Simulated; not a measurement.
Geometry relaxation of SnSe$_{2}$ (part 2 of 2)

SnSe$_{2}$ (P-3m1, 3 atoms in the cell); DFT PBEsol, scalar-relativistic, plane waves, PAW, no spin polarisation; cutoff 420 eV, 12×12×4 k-mesh, Gaussian smearing of 0.02 eV. The structure derives from a Materials Project entry.

Geometry of the input (Å; fractional positions):
```
3.8419  0.0000  0.0000
-1.9209  3.3272  0.0000
0.0000  0.0000  6.4859
Sn 0.0000  0.0000  0.0000
Se 0.6667  0.3333  0.7571
Se 0.3333  0.6667  0.2429
```

## Log, continued
```
SCF iter   1: F=—  HF=-16799.221305 eV  |F-HF|=—  |Δ(HF+E_count)|=         —  Δρ=6.30e-5  dr2=4.49e-7  ethr=1.38e-7  ⟨swp⟩=3.1  Hψ=13348  notcnv=0
preconditioner: auto → Resta (q_TF=auto, 2.500 Å⁻¹)  ε∞=2.8  [insulator: Δε(μ)=0.604 eV  Ē_g=15.996 eV  σ=0.020 eV  W_gap=1.00  n_scr=22 (ndim 8)  ℏωp=21.5 eV  f_vac=0.056  D(μ)=0.00/eV (n_scr^D=0)  ε∞_Penn≈2.8]
SCF iter   2: F=—  HF=-16799.221304 eV  |F-HF|=—  |Δ(HF+E_count)|=   9.01e-7  Δρ=3.29e-5  dr2=1.48e-7  ethr=9.75e-10  ⟨swp⟩=2.0  Hψ=3519  notcnv=0
SCF iter   3: F=—  HF=-16799.221304 eV  |F-HF|=—  |Δ(HF+E_count)|=   2.33e-7  Δρ=9.98e-6  dr2=1.74e-8  ethr=3.21e-10  ⟨swp⟩=2.0  Hψ=2577  notcnv=0
SCF iter   4: F=—  HF=-16799.221304 eV  |F-HF|=—  |Δ(HF+E_count)|=   2.07e-8  Δρ=9.86e-7  dr2=8.70e-10  ethr=3.78e-11  ⟨swp⟩=2.9  Hψ=3365  notcnv=0
SCF iter   5: F=—  HF=-16799.221304 eV  |F-HF|=—  |Δ(HF+E_count)|=  1.56e-10  Δρ=3.50e-7  dr2=7.70e-11  ethr=1.89e-12  ⟨swp⟩=2.5  Hψ=3516  notcnv=0
SCF iter   6: F=-16799.221304 eV  HF=-16799.221304 eV  |F-HF|=7.28e-12  |Δ(HF+E_count)|=  4.73e-11  Δρ=8.58e-8  dr2=8.42e-12  ethr=1.00e-12  ⟨swp⟩=6.0  Hψ=8108  notcnv=0
SCF 8 converged in 6 iterations: F = -16799.221304 eV  dr2 = 8.42e-12
relax step   8: F+E_penalty+E_count = -16799.22130424 eV  Δ(F+E_penalty+E_count) = +1.018e-3 eV  max|allowed force component| = 2.838e-3 eV/Å  Δτ_max = 0.0000 Å  P = +0.004 GPa  Ω = 77.675 Å³  stress off target by 5.44e-3 GPa  SCF on the basis re-selected at this cell (its energy is not comparable with the rows above)  (6 SCF iters)
```

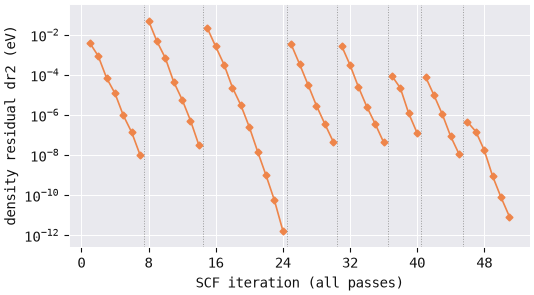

**Figure 1.** Convergence of the self-consistent field: density residual dr2 against the SCF iteration. The dotted lines part the SCF passes of the relaxation: geometry steps, rejected trials and re-solves on a re-selected basis. The 8 passes take 4 to 10 iterations each, 51 in all.

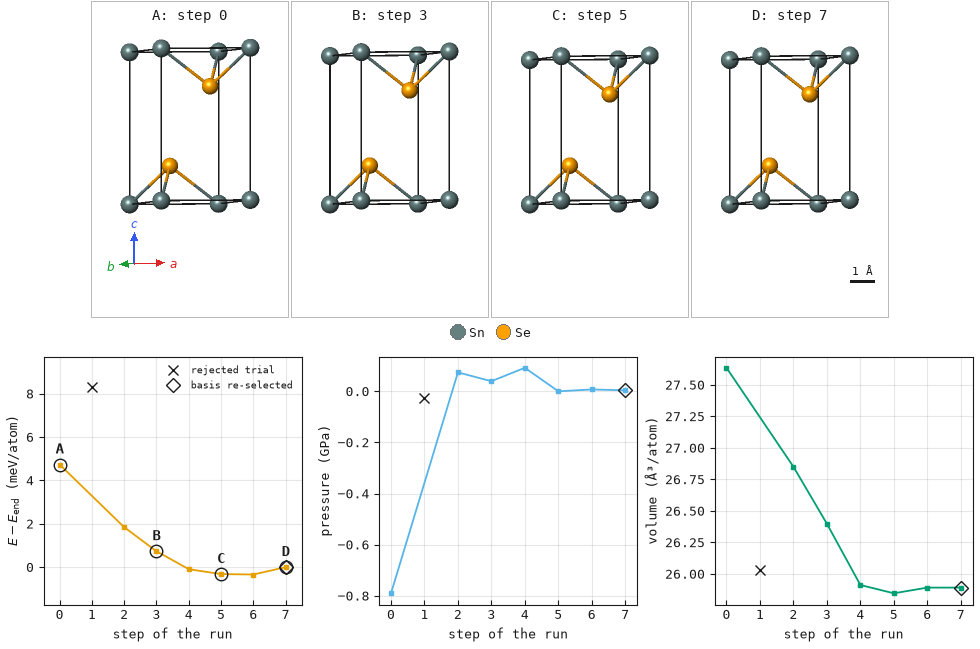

**Figure 2.** Frames of the relaxation (ball-and-stick view of the cell of the calculation, seen at an oblique angle) above the curves, on which the letters mark them (the first geometry is step 0 here and step 1 in the log).

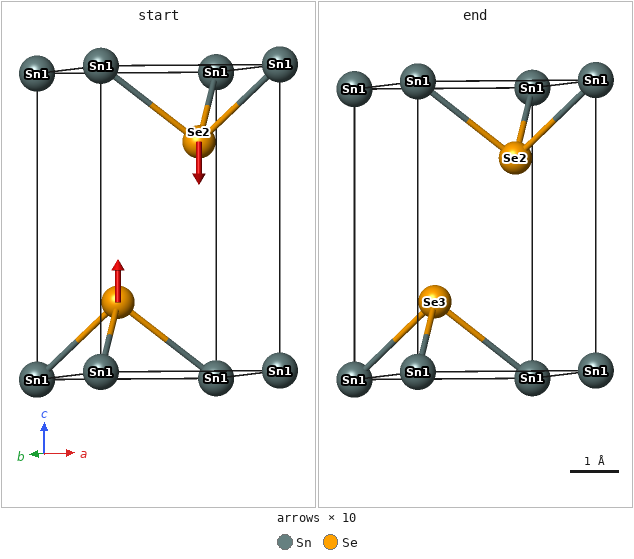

**Figure 3.** Before (left) and after (right) the relaxation, at one scale (ball-and-stick view of the cell of the calculation, seen at an oblique angle). The red arrows give the displacements (without the part carried along by the change of the cell), magnified 10 times. Over 6 geometry steps the energy falls by 5.1 meV per atom. Largest force component: 0.045 eV/Å at the start, 0.0028 eV/Å at the end. The pressure goes from −0.79 to 0.00 GPa. The line search rejected the trial step at point 1 (counted from 0) and went back. The largest moves relative to the cell, 0.092 Å, are those of Se2 and Se3. Sn stays in place. The volume changes by −6.3 %, with a = b 3.842 → 3.817 Å (−0.6 %), c 6.486 → 6.155 Å (−5.1 %). Distances before and after: Sn1–Se2 2.721 → 2.716 Å. The space group stays P-3m1 (No. 164). A last SCF at the same geometry on a re-selected plane-wave basis shifts the energy by +0.3 meV per atom. (Atoms are counted from 1 in the order of the input.)

```
basis re-selected at this cell: Δ(F+E_penalty+E_count) = +1.018e-3 eV, ΔP = -0.003 GPa vs the last step (what re-selecting the basis moved, of the pressure what is left beyond the Pulay correction that the steps carried, after the strain that the cell walked since its last selection, with what the two solves' SCF thresholds leave and, on support functions, any second-order correction that the steps lacked; it is no measure of the basis error at this ecutwfc). This SCF's stress stands 5.44e-3 GPa from its target on what of the cell is left free (relax.cell.stress_tol is 5.00e-2 GPa) and its largest allowed force component is 2.84e-3 eV/Å (relax.f_tol is 5.00e-3 eV/Å): within both
SCF converged after 6 iterations
Free energy (F): -16799.221304 eV
Harris-Foulkes:  -16799.221304 eV  (|F-HF|=7.28e-12)
Internal energy: -16799.221304 eV  (E = F + TS)
E sigma→0 (E₀):  -16799.221304 eV
Fermi energy:    8.265948 eV
--- Per-component energies (eV) ---
  E_band       = -866.767875
  E_kinetic    = 424.822122
  E_local      = -6003.217553  (includes V_loc(G=0)·N_el)
  E_nonlocal   = -1214.410762
  E_hartree    = 3072.052551
  E_xc         = -584.549898
  E_vxc        = -291.712792  (∫ρ·V_xc dr)
  E_paw        = -7805.398569  (= ΣΔE_a)
  E_vpaw       = 73.647221  (= ΣTr[D̂ρ^β])
  E_aug_tail   = -0.001222  (compensation charges beyond the density's cutoff)
  E_ewald      = -4690.819714
  E_core_change = 2.301741  (= ΣΔE_core)
  E_smearing   = -0.000000  (= −TS)
  E_closure    = -0.000000  (closes the sum)
  Σ components = -16799.221304   (vs F -16799.221304, Δ=0.00e0)
--- Forces (eV/Å), atoms counted from 1 ---
  atom   1  Sn     0.00000000     0.00000000     0.00000000
  atom   2  Se     0.00000000    -0.00000000    -0.00283844
  atom   3  Se     0.00000000     0.00000000     0.00283844
  max |Σ_I F_I| component: 0.00e0 eV/Å
--- Stress (GPa, compression-positive) ---
        0.005441       0.000000       0.000000
        0.000000       0.005441       0.000000
       -0.000000       0.000000       0.001108
  P = ⅓ Tr σ = 0.0040 GPa (0.040 kbar)
--- Band table (eV; the first three rows and the last of 69) ---
  k-point 0: bands = ["-38.9547", "-38.9547", "-38.9546", "-38.9546", "-38.9336", "-38.9336", "-38.9330", "-38.9330", "-38.9249", "-38.9247", "-13.2363", "-13.2363", "-13.1982", "-13.1861", "-13.1861", "-5.9201", "-4.2591", "1.6213", "7.3676", "7.3676", "7.6076", "7.6076", "7.8203", "8.8167", "10.9164", "12.5375", "12.5375", "15.9346"]
  k-point 1: bands = ["-38.9547", "-38.9547", "-38.9546", "-38.9546", "-38.9335", "-38.9335", "-38.9331", "-38.9331", "-38.9249", "-38.9247", "-13.2363", "-13.2363", "-13.1981", "-13.1861", "-13.1861", "-5.8244", "-4.4516", "2.0474", "6.5845", "7.2938", "7.2938", "7.7170", "7.7170", "9.7852", "10.9028", "12.3825", "12.3825", "15.9350"]
  k-point 2: bands = ["-38.9546", "-38.9546", "-38.9546", "-38.9546", "-38.9333", "-38.9333", "-38.9333", "-38.9333", "-38.9248", "-38.9248", "-13.2363", "-13.2363", "-13.1980", "-13.1861", "-13.1861", "-5.7006", "-4.6656", "2.5895", "5.6680", "7.2471", "7.2471", "7.8008", "7.8008", "10.3978", "10.8039", "12.2365", "12.2365", "15.5800"]
  k-point 68: bands = ["-38.9543", "-38.9543", "-38.9543", "-38.9543", "-38.9334", "-38.9334", "-38.9334", "-38.9334", "-38.9244", "-38.9244", "-13.2521", "-13.2521", "-13.1860", "-13.1860", "-13.1665", "-3.8801", "-3.8801", "0.6628", "3.7574", "3.7574", "4.2204", "7.5372", "7.5372", "10.2130", "12.2550", "12.2550", "13.7932", "16.1009"]
--- Relaxed structure (7 steps of the walk, 6 accepted, 1 SCFs on fresh bases) ---
  F+E_penalty+E_count = -16799.22130424 eV   max|allowed force component| = 2.838e-3 eV/Å   (the final SCF, on the basis selected at the relaxed cell)
  cell:  # Å, volume = 77.6752 Å³
    - [3.817448738292968, 2.262531803752086e-33, -9.050127215008345e-34]
    - [-1.908724369146484, 3.3060075850065633, -7.07133076594759e-18]
    - [-3.0556783466883172e-33, -1.3784578071421198e-17, 6.15467584885045]
  atoms:
    - { symbol: Sn, position: [-1.2276392168678903e-34, -7.838555078607289e-35, -3.7092061506874214e-68] }
    - { symbol: Se, position: [0.6666666666666666, 0.3333333333333332, 0.7421700592232733] }
    - { symbol: Se, position: [0.3333333333333332, 0.6666666666666664, 0.2578299407767268] }
```

## Trajectory as extended XYZ (Å, eV, eV/Å), 8 frames, from step=1 to step=8
```
3
Lattice="3.8419 0.0000 0.0000 -1.9209 3.3272 0.0000 0.0000 0.0000 6.4859" Properties=species:S:1:pos:R:3:forces:R:3 step=1 energy=-16799.20710 pressure_GPa=-0.79
Sn    0.0000    0.0000    0.0000    0.0000   0.0000   0.0000
Se    1.9209    1.1091    4.9105    0.0000   0.0000  -0.0449
Se    0.0000    2.2181    1.5754    0.0000   0.0000   0.0449
3
Lattice="3.7567 0.0000 0.0000 -1.8784 3.2534 0.0000 0.0000 0.0000 6.3904" Properties=species:S:1:pos:R:3:forces:R:3 step=2 energy=-16799.19631 pressure_GPa=-0.03 accepted=F
Sn    0.0000    0.0000    0.0000    0.0000   0.0000   0.0000
Se    1.8784    1.0845    4.7515    0.0000   0.0000   0.3025
Se    0.0000    2.1689    1.6388    0.0000   0.0000  -0.3025
3
Lattice="3.8076 0.0000 0.0000 -1.9038 3.2975 0.0000 0.0000 0.0000 6.4157" Properties=species:S:1:pos:R:3:forces:R:3 step=3 energy=-16799.21577 pressure_GPa=0.07
Sn    0.0000    0.0000    0.0000    0.0000   0.0000   0.0000
Se    1.9038    1.0992    4.8311    0.0000   0.0000  -0.0647
Se    0.0000    2.1983    1.5846    0.0000   0.0000   0.0647
3
Lattice="3.8019 0.0000 0.0000 -1.9009 3.2925 0.0000 0.0000 0.0000 6.3266" Properties=species:S:1:pos:R:3:forces:R:3 step=4 energy=-16799.21911 pressure_GPa=0.04
Sn    0.0000    0.0000    0.0000    0.0000   0.0000   0.0000
Se    1.9009    1.0975    4.7328    0.0000   0.0000   0.0084
Se    0.0000    2.1950    1.5939    0.0000   0.0000  -0.0084
3
Lattice="3.8053 0.0000 0.0000 -1.9027 3.2955 0.0000 0.0000 0.0000 6.1990" Properties=species:S:1:pos:R:3:forces:R:3 step=5 energy=-16799.22159 pressure_GPa=0.09
Sn    0.0000    0.0000    0.0000    0.0000   0.0000   0.0000
Se    1.9027    1.0985    4.6045    0.0000   0.0000   0.0307
Se    0.0000    2.1970    1.5944    0.0000   0.0000  -0.0307
3
Lattice="3.8144 0.0000 0.0000 -1.9072 3.3034 0.0000 0.0000 0.0000 6.1538" Properties=species:S:1:pos:R:3:forces:R:3 step=6 energy=-16799.22227 pressure_GPa=-0.00
Sn    0.0000    0.0000    0.0000    0.0000   0.0000   0.0000
Se    1.9072    1.1011    4.5635    0.0000   0.0000   0.0210
Se    0.0000    2.2022    1.5902    0.0000   0.0000  -0.0210
3
Lattice="3.8174 0.0000 0.0000 -1.9087 3.3060 0.0000 0.0000 0.0000 6.1547" Properties=species:S:1:pos:R:3:forces:R:3 step=7 energy=-16799.22232 pressure_GPa=0.01
Sn    0.0000    0.0000    0.0000    0.0000   0.0000   0.0000
Se    1.9087    1.1020    4.5678    0.0000   0.0000  -0.0022
Se    0.0000    2.2040    1.5869    0.0000   0.0000   0.0022
3
Lattice="3.8174 0.0000 0.0000 -1.9087 3.3060 0.0000 0.0000 0.0000 6.1547" Properties=species:S:1:pos:R:3:forces:R:3 step=8 energy=-16799.22130 pressure_GPa=0.00
Sn    0.0000    0.0000    0.0000    0.0000   0.0000   0.0000
Se    1.9087    1.1020    4.5678    0.0000   0.0000  -0.0028
Se    0.0000    2.2040    1.5869    0.0000   0.0000   0.0028
```

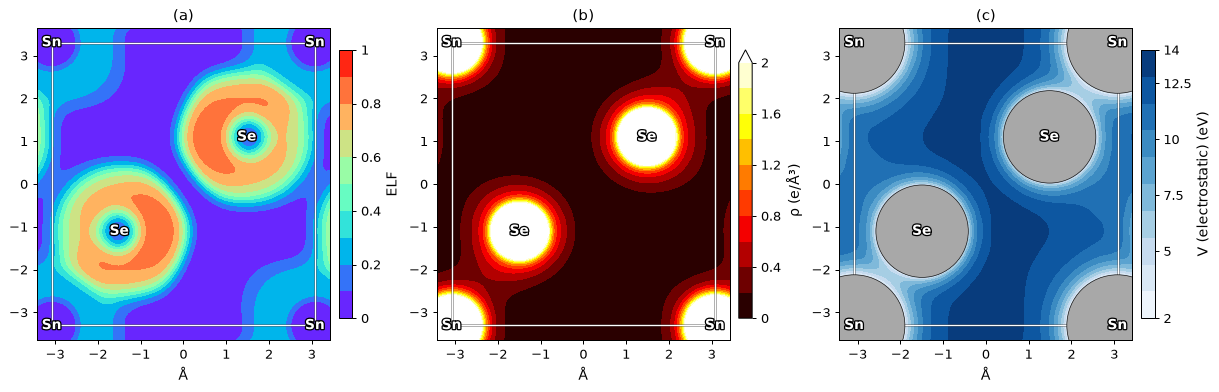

**Figure 4.** (a) ELF; (b) valence charge density (pseudo); (c) electrostatic potential energy of an electron on the (110) plane of the conventional cell. Grey discs, where drawn, cover atomic cores. Sn–Se (2.72 Å): the density is about 0.39 e/Å³ at the midpoint; the ELF is about 0.60 at the midpoint. Away from the nuclei the density in this plane falls to 0.009 e/Å³ at its lowest. Outside the cores the potential energy rises away from the atoms and is highest about 2.7 Å from the nearest atoms; outside the discs it spans about 11 eV, and its zero is arbitrary. In a PAW calculation such maps are meaningful between the atoms, not at the nuclei.

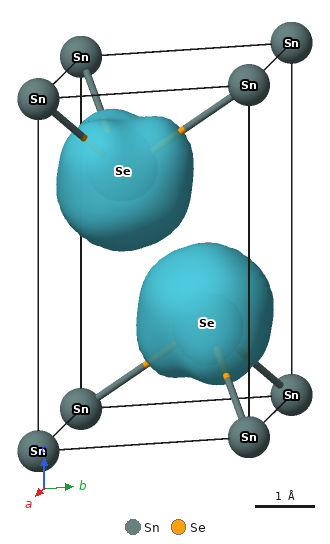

**Figure 5.** Isosurface of the ELF at 0.7 (cyan), seen slightly off an axis. Core shells and regions of very low density are left out. Sticks mark near contacts. The outline is the cell set on symmetry axes. Values along some short contacts: Sn–Se (2.72 Å): the ELF is about 0.60 at the midpoint.

## Key numbers

| quantity | value |
| --- | --- |
| outcome | converged |
| space group (tolerance 0.01 Å) | P-3m1 (164) |
| electrons treated | 46 |
| free energy | −16799.2213 eV |
| Fermi energy | 8.266 eV |
| gap on the k-point mesh | 0.60 eV |
| pressure | 0.00 GPa |
| final volume | 77.68 Å³ |
| largest force (length of the vector) at the end | 0.003 eV/Å |
| final cell | a = 3.817 Å, b = 3.817 Å, c = 6.155 Å, α = 90.00°, β = 90.00°, γ = 120.00° |
| hardware | 1 thread of Arm Neoverse V1, 24 GiB of memory available, shared host |
| wall time | 87 s |
| peak memory | 0.44 GiB |
